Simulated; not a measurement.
System: LiZn17O18 (cell with a defect).

Input file:

```
crystal:
  lattice:
    - [4.8457751264, -2.7977095737, -5.2139362918]
    - [-4.8457751264, -2.7977095736, -5.2139362918]
    - [0.0, 5.5954191473, -5.2139362918]
  atoms:
    - { symbol: Li, position: [0.2775649185, 0.2775649185, 0.9442315852], spin: 0.2 }
    - { symbol: Zn, position: [0.9442315852, 0.2775649185, 0.2775649185] }
    - { symbol: Zn, position: [0.6108982519, 0.9442315852, 0.9442315852] }
    - { symbol: Zn, position: [0.6108982519, 0.2775649185, 0.6108982519] }
    - { symbol: Zn, position: [0.2775649185, 0.9442315852, 0.2775649185] }
    - { symbol: Zn, position: [0.9442315852, 0.6108982519, 0.9442315852] }
    - { symbol: Zn, position: [0.9442315852, 0.9442315852, 0.6108982519] }
    - { symbol: Zn, position: [0.6108982519, 0.6108982519, 0.2775649185] }
    - { symbol: Zn, position: [0.2775649185, 0.6108982519, 0.6108982519] }
    - { symbol: Zn, position: [0.222009363, 0.5553426963, 0.222009363] }
    - { symbol: Zn, position: [0.8886760297, 0.5553426963, 0.5553426963] }
    - { symbol: Zn, position: [0.5553426963, 0.222009363, 0.222009363] }
    - { symbol: Zn, position: [0.5553426963, 0.5553426963, 0.8886760297] }
    - { symbol: Zn, position: [0.222009363, 0.222009363, 0.5553426963] }
    - { symbol: Zn, position: [0.8886760297, 0.8886760297, 0.222009363] }
    - { symbol: Zn, position: [0.8886760297, 0.222009363, 0.8886760297] }
    - { symbol: Zn, position: [0.5553426963, 0.8886760297, 0.5553426963] }
    - { symbol: Zn, position: [0.222009363, 0.8886760297, 0.8886760297] }
    - { symbol: O, position: [0.151220637, 0.151220637, 0.8178873037], spin: 0.2 }
    - { symbol: O, position: [0.8178873037, 0.151220637, 0.151220637] }
    - { symbol: O, position: [0.4845539703, 0.8178873037, 0.8178873037] }
    - { symbol: O, position: [0.4845539703, 0.151220637, 0.4845539703] }
    - { symbol: O, position: [0.151220637, 0.8178873037, 0.151220637] }
    - { symbol: O, position: [0.8178873037, 0.4845539703, 0.8178873037] }
    - { symbol: O, position: [0.8178873037, 0.8178873037, 0.4845539703] }
    - { symbol: O, position: [0.4845539703, 0.4845539703, 0.151220637] }
    - { symbol: O, position: [0.151220637, 0.4845539703, 0.4845539703] }
    - { symbol: O, position: [0.0956650815, 0.4289984148, 0.0956650815], spin: 0.2 }
    - { symbol: O, position: [0.7623317481, 0.4289984148, 0.4289984148] }
    - { symbol: O, position: [0.4289984148, 0.0956650815, 0.0956650815], spin: 0.2 }
    - { symbol: O, position: [0.4289984148, 0.4289984148, 0.7623317481], spin: 0.2 }
    - { symbol: O, position: [0.0956650815, 0.0956650815, 0.4289984148] }
    - { symbol: O, position: [0.7623317481, 0.7623317481, 0.0956650815] }
    - { symbol: O, position: [0.7623317481, 0.0956650815, 0.7623317481] }
    - { symbol: O, position: [0.4289984148, 0.7623317481, 0.4289984148] }
    - { symbol: O, position: [0.0956650815, 0.7623317481, 0.7623317481] }
  host:
    lattice:
      - [3.2305167509, 0.0, 0.0]
      - [-1.6152583754, 2.7977095737, 0.0]
      - [0.0, 0.0, 5.2139362918]
    atoms:
      - { symbol: Zn, position: [0.6666666667, 0.3333333333, 0.5006385777] }
      - { symbol: Zn, position: [0.3333333333, 0.6666666667, 0.0006385777] }
      - { symbol: O, position: [0.6666666667, 0.3333333333, 0.8796714223] }
      - { symbol: O, position: [0.3333333333, 0.6666666667, 0.3796714223] }
basis:
  ecutwfc: 420
  xc_grid: 2
kpoints:
  mp_grid: { grid: [2, 2, 2], shift: [0.5, 0.5, 0.5] }
hamiltonian:
  xc: pbesol
scf:
  occupations: { method: gaussian, width: 0.02 }
  lower_state_search: "off"
output:
  forces: true
  stress: false
  eigenvalues: true
  populations: true
  charged_corrections:
    defect_position: [0.27756492, 0.27756492, 0.94423159]
    epsilon: [[10.1303, 0.0, 0.0], [0.0, 10.1303, 0.0], [0.0, 0.0, 10.993]]
  write_density: true
  write_potential: true
  elf: true
  volumetric_format: npy
magnetization:
  spin_polarized: true
relax:
  adjacent_minimum: "off"
  f_tol: 0.03
  max_steps: 40
```

Run with:

```sh
dft run input.yaml --threads 8 --pin off --max-ram 16384MiB --backend cpu --events-out ev --progress --plain --runs-dir out
```

The fields are those of the run's last geometry, not of the input's.

The program warned that a starting moment wasn't kept; spin-polarised, but the moments vanished.

These are results of an electronic-structure code, DFT PBEsol, scalar-relativistic, plane waves, PAW, not measurements.

Question: Predict the valence pseudo-density and electron localisation function between the atoms.

Answer: Zn–O (1.93 Å): ρ at the midpoint is about 0.67 e/Å³; the ELF peaks at about 0.80 in the valence shell of O, 0.6 Å from its nucleus, and is about 0.30 at the midpoint: no localised pair shows between them.
Li–O (1.98 Å): ρ is about 0.35 e/Å³ halfway; the ELF peaks at about 0.85 in the valence shell of O, 0.6 Å from its nucleus, and is about 0.60 at the midpoint.
Zn–O (1.99 Å): the density is about 0.59 e/Å³ at the midpoint; the ELF peaks at about 0.85 in the valence shell of O, 0.6 Å from its nucleus, and is about 0.25 at the midpoint: no shared electron pair shows on this line.

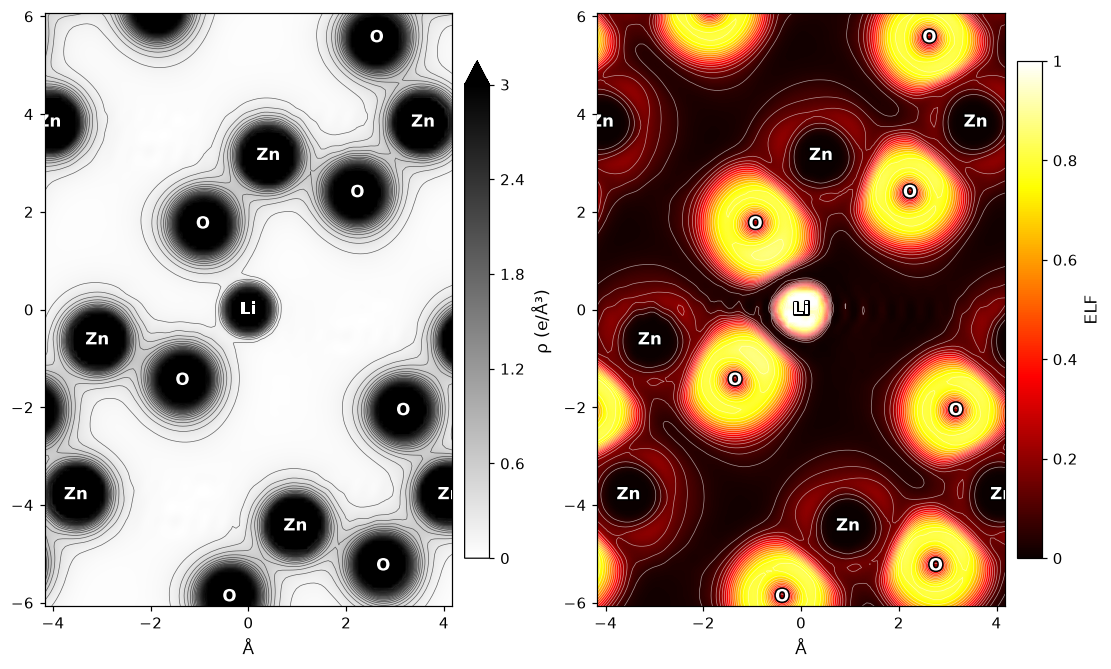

Computed valence pseudo-density and electron localisation function on the (101̄) plane of the calculation cell, in this order. 

Time and hardware: the PBEsol relaxation behind this (36 atoms in its input) needed 92 s of wall time on 8 threads of Arm Neoverse N1, with a peak memory of 1.9 GiB. The machine was shared, so the time is rough. The program was a development build.
